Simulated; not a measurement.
System: MnRh.

```yaml
crystal:
  lattice:
    - [2.98749, 0.00000, 0.00000]
    - [0.00000, 2.98749, 0.00000]
    - [0.00000, 0.00000, 2.98749]
  atoms:
    - { symbol: Mn, position: [0.00000, 0.00000, 0.00000] }
    - { symbol: Rh, position: [0.50000, 0.50000, 0.50000] }
```

Space group Pm-3m; spin-polarised.

Theory: DFT PBEsol, scalar-relativistic, plane waves, PAW.

### What can the converged valence pseudo-density, electron localisation function and spin density tell about the bonding?

Mn–Rh (2.59 Å): ρ at the midpoint is about 0.36 e/Å³; the ELF is about 0.30 at the midpoint (no shared electron pair shows on this line).
The largest spin moments sit on Mn: +3.4 μB in one cell of 2 atoms, with smaller moments on Rh (up to +0.57 μB): parallel main moments, as the calculation's own cell holds one site of this kind. The cell of the calculation (2 atoms) carries 4.0 μB of net spin moment.

### Does the calculation make it a metal, or give it a gap?

It is metallic or semimetallic at this level of theory: no gap opens.

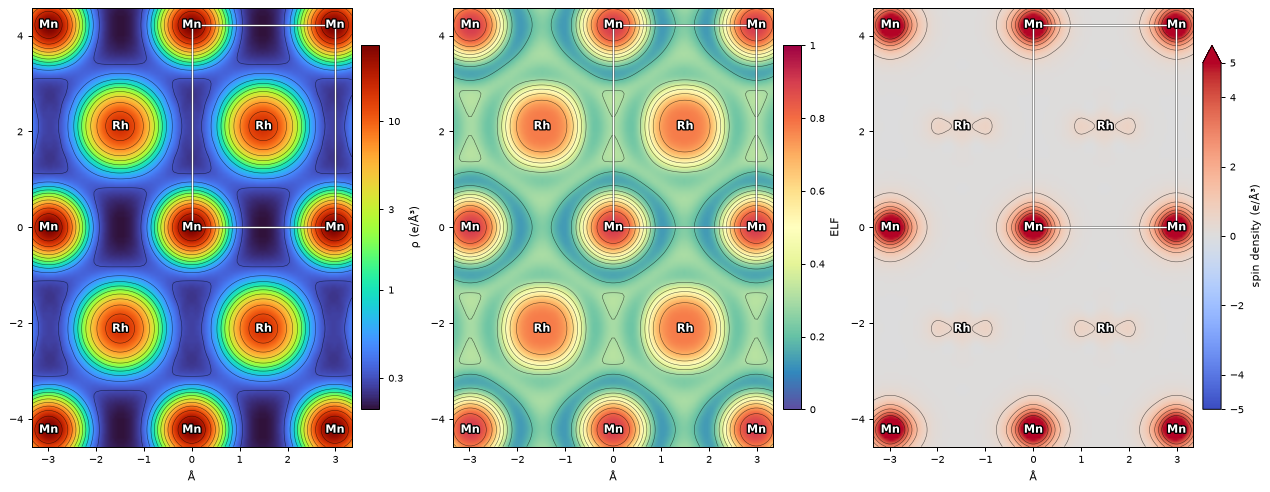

Computed valence pseudo-density, electron localisation function and spin density on the (011̄) plane of the conventional cell, in this order. 

Core electrons are frozen (PAW), and the valence fields are smoothed inside the atomic spheres.

Run time: the PBEsol single point behind this (2 atoms in its input) took 11 s of wall time on 2 threads of Arm Neoverse V2, with a peak memory of 0.49 GiB. Command: `dft run input.yaml --threads 2 --pin off --max-ram 4096MiB --backend cpu --events-out ev --progress --plain --runs-dir out`. The host was shared, so the time is rough. The program was a development build.
